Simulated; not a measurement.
The coordinates of a crystal:

```yaml
crystal:
  lattice:
    - [5.65370, 0.00000, 0.00000]
    - [0.00000, 5.65370, 0.00000]
    - [0.00000, 0.00000, 5.65370]
  atoms:
    - { symbol: Ga, position: [0.00000, 0.00000, 0.00000] }
    - { symbol: As, position: [0.25000, 0.25000, 0.75000] }
    - { symbol: Ga, position: [0.00000, 0.50000, 0.50000] }
    - { symbol: As, position: [0.25000, 0.75000, 0.25000] }
    - { symbol: Ga, position: [0.50000, 0.00000, 0.50000] }
    - { symbol: As, position: [0.75000, 0.25000, 0.25000] }
    - { symbol: Ga, position: [0.50000, 0.50000, 0.00000] }
    - { symbol: As, position: [0.75000, 0.75000, 0.75000] }
```

Say what kind of structure these coordinates give.

Answer. It has the composition GaAs. Space group F-43m (No. 216), lattice face-centred cubic. The structure is of the kind named zinc blende (sphalerite type). The cell has 8 atoms, namely 4 Ga, 4 As. The coordination shell of Ga holds four As in a tetrahedral arrangement at 2.45 Å. Each As atom has four Ga in a tetrahedral arrangement at 2.45 Å around it. The bonds build a three-dimensional framework.

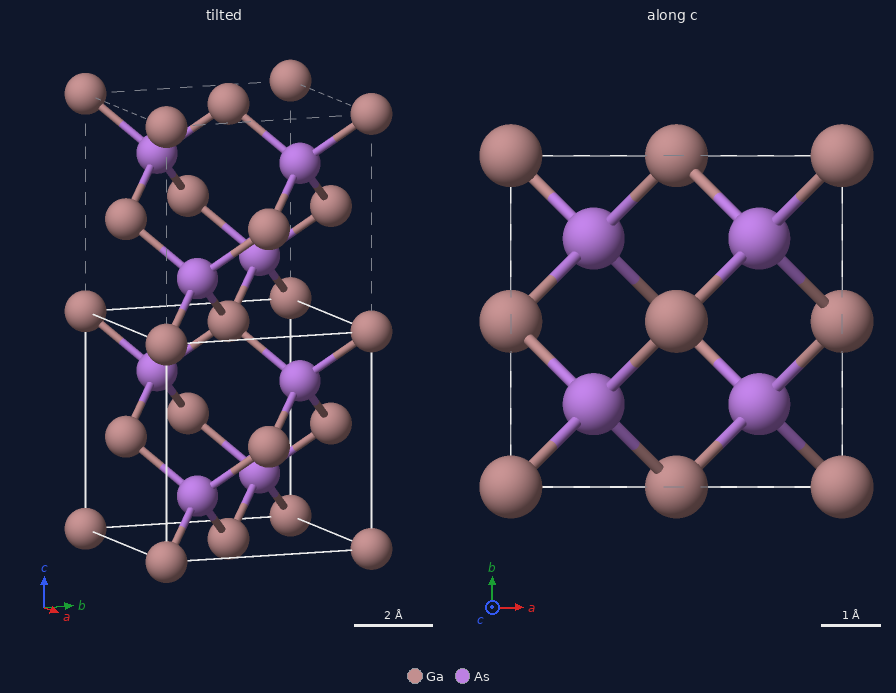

Crystal structure, ball-and-stick style, seen slightly off an axis and along the c axis. 1×1×2 cells are drawn; the solid outline is the conventional unit cell. Colours: gallium pink, arsenic purple.

The model was built from a structure as deposited in the Crystallography Open Database. Earlier steps of the study may have refined or changed the cell and positions. An electronic-structure calculation with the program was run on it.

Time and hardware: the run behind this (2 atoms in its input) needed 21 s (wall time) on one thread of Intel Xeon at 2.5 GHz (Skylake/Cascade Lake), with a peak memory of 0.4 GiB. Command: `dft run input.yaml --threads 1 --pin off --max-ram 3072MiB --backend cpu --events-out ev --progress --plain --runs-dir out`. The host was shared, so the time is rough. The program was a development build.
